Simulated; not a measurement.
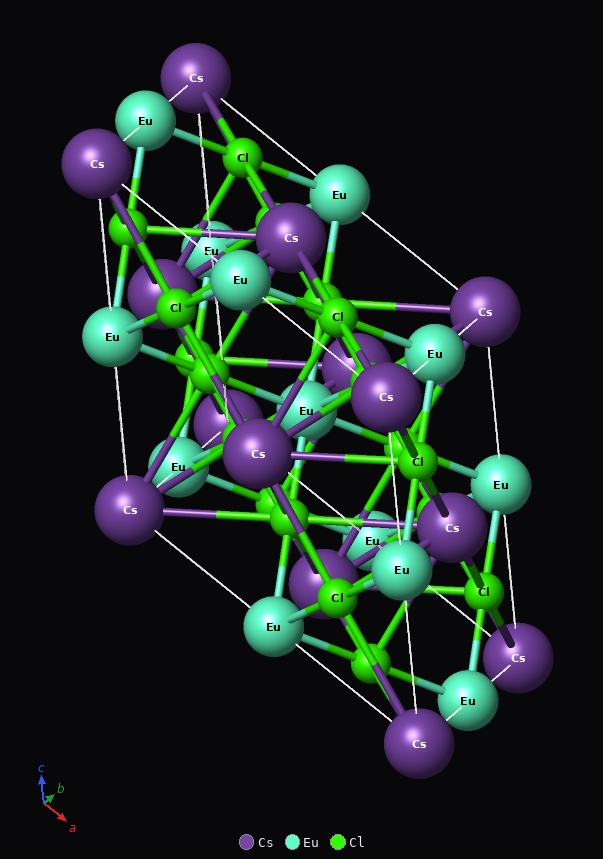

Drawn in the ball-and-stick manner and seen slightly off an axis. Atoms at the boundary of the unit cell (the box) are drawn once for each face, edge or corner they touch.

The lattice constants are a = 9.836 Å, b = 9.836 Å, c = 9.836 Å, α = 109.47°, β = 109.47°, γ = 109.48°.

The composition is CsEuCl$_{3}$.

Q: Which atoms are bonded to Cl?

A: Each Cl has four Cs and two Eu in a distorted octahedral arrangement (about 4.0 Å to Cs, 2.8 Å to Eu).

Q: What does the coordination shell of Eu look like?

A: Each Eu has six Cl in an octahedral arrangement at about 2.8 Å.

Q: Describe the bonded network.

A: The bonds build a three-dimensional framework.

Q: What structure would it have without the distortion?

A: Strictly the space group is P4mm (No. 99, within 0.01 Å). It is a distorted form of a primitive cubic structure, space group Pm-3m (No. 221) within 0.25 Å: cubic perovskite.

The structure comes from an entry, possibly a prediction, of the Crystallography Open Database. Earlier steps of the study, as a rule a relaxation of our own, may have changed the cell and positions, so they can lie some per cent off the listed ones. A calculation with the program used it as input.

Run time: the PBE single point behind this (20 atoms in its input) took 24 s of wall time on 8 threads of Intel Xeon Platinum 8488C (Sapphire Rapids), with a peak memory of 2.9 GiB. Launch command: `dft run input.yaml --threads 8 --pin off --max-ram 14336MiB --backend cpu --events-out ev --progress --plain --runs-dir out`. The host was shared, and the program was a development build.
